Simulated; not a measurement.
**What a change does: single-point calculation on Ge**

System: Ge (P6₃/mmc, 4 atoms in the cell).
Method of run A: DFT PBE0, scalar-relativistic, plane waves, PAW, no spin polarisation.

The structure derives from a Materials Project entry. Text and figures count atoms from 1; the logs count them from 0 in places.

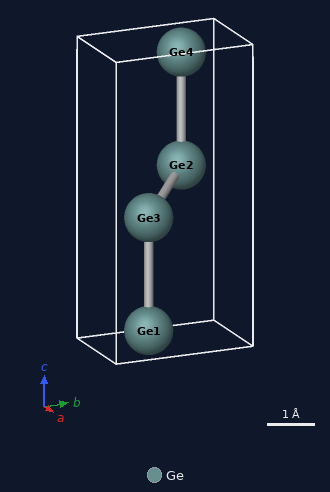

Fig. 1: The structure as given in the input (ball-and-stick view of the cell of the calculation, seen slightly off an axis; atoms are numbered from 1 in the order of the input).

**Input file, run A**
```yaml
crystal:
  lattice:
    - [3.9969679341, 0.0, 0.0]
    - [-1.9984839671, 3.461475769, 0.0]
    - [0.0, 0.0, 6.596364973]
  atoms:
    - { symbol: Ge, position: [0.6666666667, 0.3333333333, 0.0629118512] }
    - { symbol: Ge, position: [0.3333333333, 0.6666666667, 0.5629118512] }
    - { symbol: Ge, position: [0.6666666667, 0.3333333333, 0.4370881488] }
    - { symbol: Ge, position: [0.3333333333, 0.6666666667, 0.9370881488] }
basis:
  ecutwfc: 420
kpoints:
  mp_grid: { grid: [6, 6, 4] }
  band_path:
    path:
      - [0.0, 0.0, 0.0]
      - [0.5, 0.0, 0.0]
      - [0.3333333333, 0.3333333333, 0.0]
      - [0.0, 0.0, 0.5]
      - [0.5, 0.0, 0.5]
      - [0.3333333333, 0.3333333333, 0.5]
      - [0.0, 0.08333333, 0.0]
      - [0.0, 0.0, 0.16666667]
    npoints: 1
hamiltonian:
  xc: pbe0
scf:
  occupations: { method: gaussian, width: 0.1 }
  n_extra_bands: 5
output:
  eigenvalues: true
```

Launched with:
```bash
dft run input.yaml --threads 2 --pin off --max-ram 5120MiB --backend cpu --events-out ev --progress --plain --runs-dir out
```

Hardware: 2 threads of Intel Xeon @ 2.50GHz (Skylake/Cascade Lake), 189 GiB of memory available, shared host.

**Output, shortened to warnings, some set-up lines, iterations and results (run A)**
```
Basis set: ecut = 420 eV, 1763 PW (Γ)
Symmetry: 24 space group operations
k-points: 21 of 144
Initial density: superposition of atomic densities (neutral atoms: chi_scale 0, normalization atom), corrected by the library's trained network
[...]
SCF iter   1: F=—  HF=-17179.789237 eV  |F-HF|=—  |Δ(HF+E_count)|=         —  Δρ=1.11e-3  dr2=1.13e-3  ethr=1.77e-3  ⟨swp⟩=6.0  Hψ=2574  notcnv=0
SCF iter   2: F=—  HF=-17179.789923 eV  |F-HF|=—  |Δ(HF+E_count)|=   6.86e-4  Δρ=4.71e-4  dr2=1.48e-4  ethr=2.02e-6  ⟨swp⟩=3.3  Hψ=1885  notcnv=0
SCF iter   3: F=—  HF=-17179.790024 eV  |F-HF|=—  |Δ(HF+E_count)|=   1.00e-4  Δρ=1.40e-4  dr2=9.48e-6  ethr=1.70e-8  ⟨swp⟩=3.0  Hψ=2951  notcnv=0
SCF iter   4: F=—  HF=-17179.790034 eV  |F-HF|=—  |Δ(HF+E_count)|=   9.90e-6  Δρ=2.38e-5  dr2=3.79e-7  ethr=1.69e-8  ⟨swp⟩=3.0  Hψ=1875  notcnv=0
SCF iter   5: F=—  HF=-17179.790034 eV  |F-HF|=—  |Δ(HF+E_count)|=   5.85e-7  Δρ=8.96e-6  dr2=3.55e-8  ethr=6.77e-10  ⟨swp⟩=3.2  Hψ=1881  notcnv=0
[... 17 lines ...]
SCF iter   4: F=—  HF=-17183.303626 eV  |F-HF|=—  |Δ(HF+E_count)|=   2.51e-4  Δρ=3.75e-5  dr2=1.04e-6  ethr=2.14e-10  ⟨swp⟩=5.0  Hψ=2757  notcnv=0
SCF iter   5: F=—  HF=-17183.303626 eV  |F-HF|=—  |Δ(HF+E_count)|=   2.11e-7  Δρ=2.19e-5  dr2=5.38e-7  ethr=2.14e-10  ⟨swp⟩=3.1  Hψ=1871  notcnv=0
SCF iter   6: F=—  HF=-17183.303626 eV  |F-HF|=—  |Δ(HF+E_count)|=   2.91e-8  Δρ=3.07e-6  dr2=3.54e-7  ethr=2.14e-10  ⟨swp⟩=3.0  Hψ=1411  notcnv=0
SCF iter   7: F=-17183.303628 eV  HF=-17183.303628 eV  |F-HF|=1.57e-8  |Δ(HF+E_count)|=   1.96e-6  Δρ=8.13e-6  dr2=5.76e-8  ethr=6.43e-12  ⟨swp⟩=5.1  Hψ=2742  notcnv=0
SCF 4 converged in 7 iterations: F = -17183.303628 eV  dr2 = 5.76e-8
hybrid outer 3: dexx = +4.843e-5 eV, tail = 4.31e-7 eV, Δε = 2.98e-2 eV (about 1.17e-3 eV left of the loop's levels)
NSCF: frozen V_eff on 8 k-points
hybrid SCF converged: 3 outer / 17 inner (+6 warm-up), last move |dexx| = 4.84e-5 eV, tail = 4.31e-7 eV
Stability not checked: this state was not tested for a lower state beside it, because the functional holds exact exchange (a hybrid, or Hartree-Fock), whose exchange loop this test does not read (fock_operator; see scf.lower_state_search)
Free energy (F): -17183.303628 eV
Frozen-core exchange: fock
Harris-Foulkes:  -17183.303628 eV  (|F-HF|=1.57e-8)
Internal energy: -17183.303628 eV  (E = F + TS)
E sigma→0 (E₀):  -17183.303628 eV
Fermi energy:    8.536392 eV
--- Per-component energies (eV) ---
  E_band       = -776.176689
  E_kinetic    = 442.350257
  E_local      = -9928.449481  (includes V_loc(G=0)·N_el)
  E_nonlocal   = 1680.144455
  E_hartree    = 4365.302625
  E_xc         = -232.080619
  E_vxc        = -198.948643  (∫ρ·V_xc dr)
  E_exx        = -241.206475  (= α·E_x^exact, valence–valence)
  E_paw        = -7914.666937  (= ΣΔE_a)
  E_vpaw       = -1019.459856  (= ΣTr[D̂ρ^β])
  E_aug_tail   = 0.001430  (compensation charges beyond the density's cutoff)
  E_ewald      = -5353.085948
  E_core_change = -1.612935  (= ΣΔE_core)
  E_smearing   = -0.000000  (= −TS)
  E_closure    = -0.000000  (closes the sum)
  Σ components = -17183.303628   (vs F -17183.303628, Δ=0.00e0)
```

Run B used a changed input.

**The two runs side by side**

| quantity | run A | run B |
| --- | --- | --- |
| outcome | converged | converged |
| free energy per atom (eV) | −4295.8259 | −4256.3748 |
| gap on the mesh (eV) | 0.99 | 5.50 |
| SCF iterations | 23 | 33 |
| irreducible k-points | 21 | 21 |
| plane waves at Γ | 1763 | 1763 |
| wall time (shared host) | 7.7 min | 8 min |

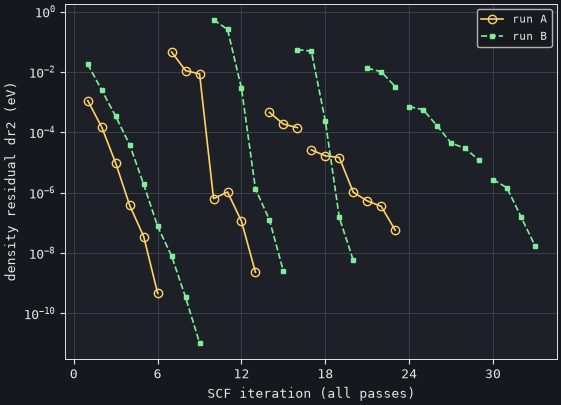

Fig. 2: Convergence of the two runs: density residual dr2 against the SCF iteration. A break in a curve parts two SCF passes. Run A takes 23 iterations in all, and run B takes 33.

Which change of the input explains these differences?

The change (lines with − go, lines with + come):
```diff
-  xc: pbe0
+  xc: hf
```

The total energies belong to different methods, so their difference says nothing on which is more stable or more accurate. The gap on the mesh goes from 0.99 to 5.50 eV. The functional changes from PBE0 to hf. The SCF takes 33 iterations against 23.

**Output, shortened to warnings, some set-up lines, iterations and results (run B)**
```
Basis set: ecut = 420 eV, 1763 PW (Γ)
Symmetry: 24 space group operations
k-points: 21 of 144
Initial density: superposition of atomic densities (neutral atoms: chi_scale 0, normalization atom), corrected by the library's trained network
[...]
SCF iter   1: F=—  HF=-17009.744141 eV  |F-HF|=—  |Δ(HF+E_count)|=         —  Δρ=7.44e-3  dr2=1.80e-2  ethr=1.77e-3  ⟨swp⟩=5.8  Hψ=2821  notcnv=0
SCF iter   2: F=—  HF=-17009.720496 eV  |F-HF|=—  |Δ(HF+E_count)|=   2.36e-2  Δρ=1.52e-3  dr2=2.49e-3  ethr=3.21e-5  ⟨swp⟩=3.0  Hψ=1905  notcnv=0
SCF iter   3: F=—  HF=-17009.719674 eV  |F-HF|=—  |Δ(HF+E_count)|=   8.22e-4  Δρ=8.08e-4  dr2=3.38e-4  ethr=4.45e-6  ⟨swp⟩=3.0  Hψ=1502  notcnv=0
SCF iter   4: F=—  HF=-17009.719668 eV  |F-HF|=—  |Δ(HF+E_count)|=   5.92e-6  Δρ=3.23e-4  dr2=3.85e-5  ethr=6.04e-7  ⟨swp⟩=3.0  Hψ=1725  notcnv=0
SCF iter   5: F=—  HF=-17009.719676 eV  |F-HF|=—  |Δ(HF+E_count)|=   7.84e-6  Δρ=4.31e-5  dr2=1.89e-6  ethr=3.35e-9  ⟨swp⟩=3.0  Hψ=2814  notcnv=0
[... 29 lines ...]
SCF iter   1: F=—  HF=-17025.499345 eV  |F-HF|=—  |Δ(HF+E_count)|=         —  Δρ=5.24e-5  dr2=2.74e-6  ethr=8.82e-7  ⟨swp⟩=4.1  Hψ=1509  notcnv=0
SCF iter   2: F=—  HF=-17025.499349 eV  |F-HF|=—  |Δ(HF+E_count)|=   4.00e-6  Δρ=4.00e-5  dr2=1.46e-6  ethr=2.94e-9  ⟨swp⟩=4.0  Hψ=1879  notcnv=0
SCF iter   3: F=—  HF=-17025.499349 eV  |F-HF|=—  |Δ(HF+E_count)|=   5.46e-7  Δρ=6.27e-6  dr2=1.61e-7  ethr=6.55e-11  ⟨swp⟩=3.5  Hψ=3427  notcnv=0
SCF iter   4: F=-17025.499349 eV  HF=-17025.499349 eV  |F-HF|=8.55e-9  |Δ(HF+E_count)|=   4.21e-7  Δρ=2.72e-6  dr2=1.78e-8  ethr=6.55e-11  ⟨swp⟩=4.2  Hψ=2154  notcnv=0
SCF 6 converged in 4 iterations: F = -17025.499349 eV  dr2 = 1.78e-8
hybrid outer 5: dexx = +9.124e-6 eV, tail = 5.07e-7 eV, Δε = 3.98e-3 eV (about 7.70e-4 eV left of the loop's levels)
NSCF: frozen V_eff on 8 k-points
hybrid SCF converged: 5 outer / 24 inner (+9 warm-up), last move |dexx| = 9.12e-6 eV, tail = 5.07e-7 eV
Stability not checked: this state was not tested for a lower state beside it, because the functional holds exact exchange (a hybrid, or Hartree-Fock), whose exchange loop this test does not read (fock_operator; see scf.lower_state_search)
Free energy (F): -17025.499350 eV
Frozen-core exchange: fock
Harris-Foulkes:  -17025.499350 eV  (|F-HF|=8.55e-9)
Internal energy: -17025.499350 eV  (E = F + TS)
E sigma→0 (E₀):  -17025.499350 eV
Fermi energy:    9.978532 eV
--- Per-component energies (eV) ---
  E_band       = -1218.973322
  E_kinetic    = 435.688273
  E_local      = -9923.124890  (includes V_loc(G=0)·N_el)
  E_nonlocal   = 1663.237542
  E_hartree    = 4396.125077
  E_xc         = 0.000000
  E_vxc        = 0.000000  (∫ρ·V_xc dr)
  E_exx        = -972.203548  (= α·E_x^exact, valence–valence)
  E_paw        = -7266.397357  (= ΣΔE_a)
  E_vpaw       = -242.625288  (= ΣTr[D̂ρ^β])
  E_aug_tail   = 0.001340  (compensation charges beyond the density's cutoff)
  E_ewald      = -5353.085948
  E_core_change = -5.739840  (= ΣΔE_core)
  E_smearing   = -0.000000  (= −TS)
  E_closure    = -0.000000  (closes the sum)
  Σ components = -17025.499350   (vs F -17025.499350, Δ=0.00e0)
```
